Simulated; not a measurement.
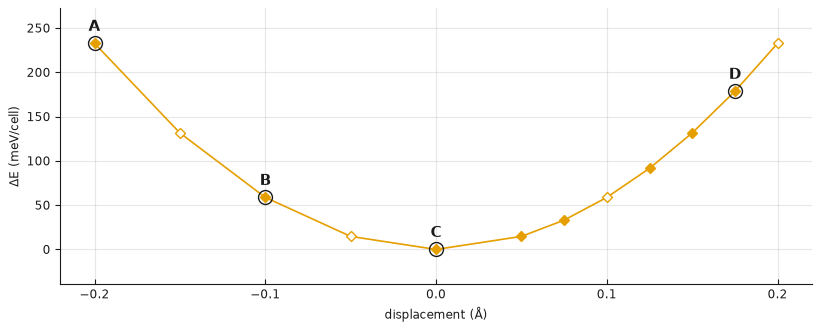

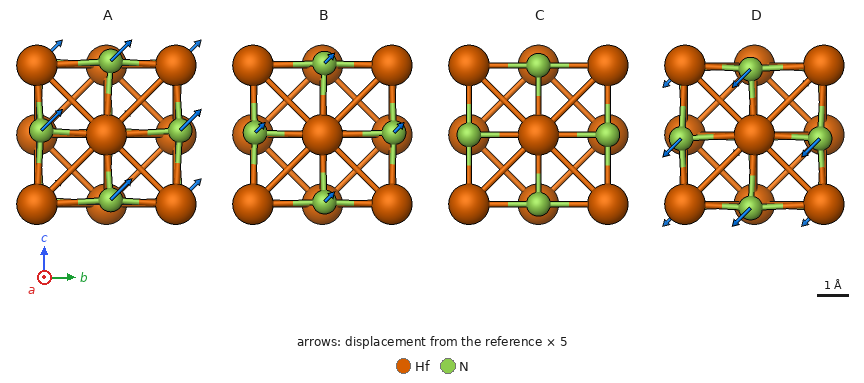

Crystalline HfN (Fm-3m): the whole N sublattice is shifted rigidly, towards the nearest copy of atom 2 (N) at 3.195 Å, all else fixed. The lettered frames are marked on the plot. Hollow markers are points alike by symmetry, not computed again. Style: ball-and-stick. Shown: the conventional cell (4 times the calculation's cell), along the a axis. Blue arrows: displacements from the reference. Lengths and directions refer to the drawn axes.

Method: DFT r2SCAN, scalar-relativistic, plane waves, PAW. Set-up: plane-wave cutoff 500 eV; k-point mesh 18 × 18 × 18; occupations gaussian; smearing width 0.15 eV; no spin polarisation. Energies (free energies at the smearing named) are counted from the cell as listed in its source, which wasn't relaxed.

Describe the profile.

Answer. Of the computed points the lowest is at the displacement 0.00 Å, 0.0 meV/cell. A fit over the points gives a curvature at zero of about 12 eV/Å² per cell. The well is symmetric. At the highest point the shortest interatomic distance is 2.12 Å, against 2.26 Å in the reference. The distortion takes the space group from Fm-3m to Imm2.

The computed points:

```
displacement (Å)  ΔE (meV/cell)
          −0.200          232.8
          −0.150          131.6
          −0.100           58.8
          −0.050           14.7
           0.000            0.0
           0.050           14.7
           0.075           33.1
           0.100           58.8
           0.125           91.6
           0.150          131.6
           0.175          178.6
           0.200          232.8
```

Points that are alike by symmetry were computed once.

Time and hardware: 8 of the runs behind this (r2SCAN single point; inputs of 2 atoms) took 9.2 s to 2.5 min of wall time each (median 2 min), on one thread of AMD EPYC 7R43 (Zen 3) or Intel Xeon at 2.5 GHz (Skylake/Cascade Lake). Launch command: `dft run input.yaml --threads 1 --pin off --max-ram 2560MiB --backend cpu --events-out ev --progress --plain --runs-dir out`. The hosts were shared with other jobs. The program was a development build.
